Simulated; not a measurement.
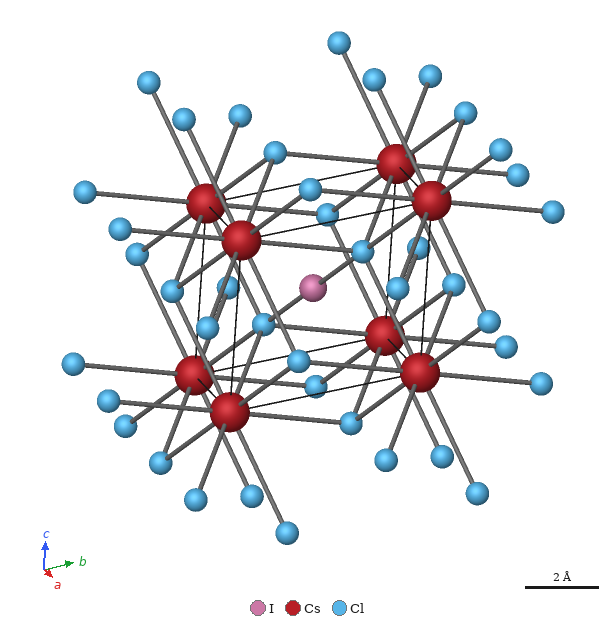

This ball-and-stick model is shown slightly off an axis. The frame is the simulation cell; atoms at its boundary are shown with their periodic copies. Atoms just outside the outline that bond to atoms inside are added.

```yaml
crystal:
  lattice:
    - [5.44938, 0.00000, 0.00000]
    - [1.80380, 5.14219, 0.00000]
    - [1.80380, 1.27881, 4.98064]
  atoms:
    - { symbol: I, position: [0.50000, 0.50000, 0.50000] }
    - { symbol: Cs, position: [0.00000, 0.00000, 0.00000] }
    - { symbol: Cl, position: [0.29130, 0.29130, 0.29130] }
    - { symbol: Cl, position: [0.70870, 0.70870, 0.70870] }
```

Computational set-up: DFT, PAW plane waves, r2SCAN, a cutoff energy of 500 eV, a 5×5×5 mesh of k-points, Fermi-Dirac smearing of 0.051 eV, no spin polarisation.

Question: State the Bader charges by element.

Answer: Cs +0.88 e; I +0.30 e; Cl -0.59 e.

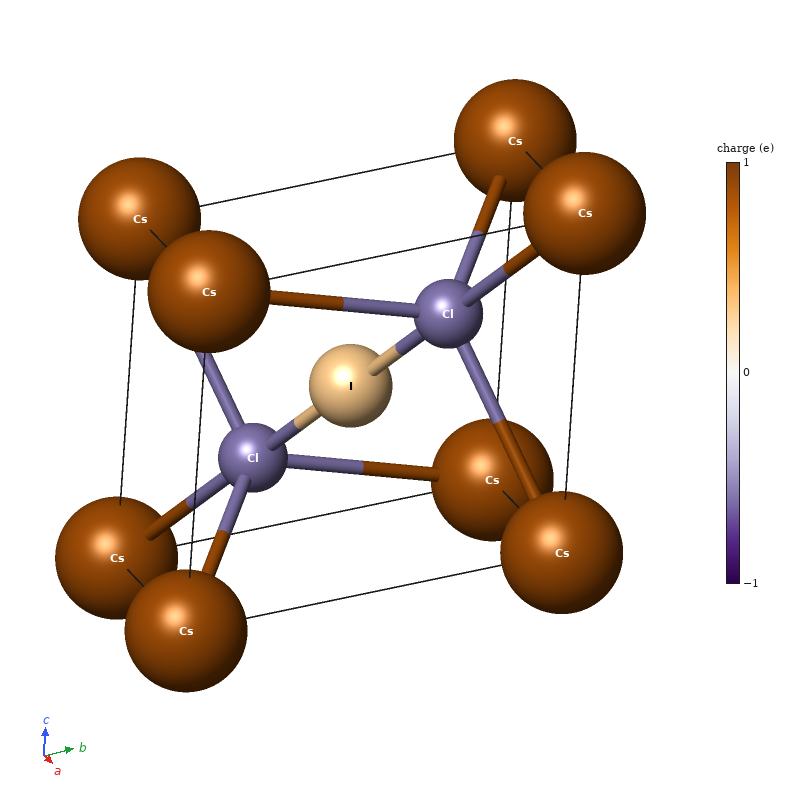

The atoms coloured by those charges.

The picture shows a structure as deposited in the Crystallography Open Database, scaled to 98.9 % of the listed volume; the geometry isn't optimised. It was run through an electronic-structure code as a DFT input.

Cost: the run behind this (4 atoms in its input) took 38 s of wall time on one thread (processor not recorded). The program was a development build.
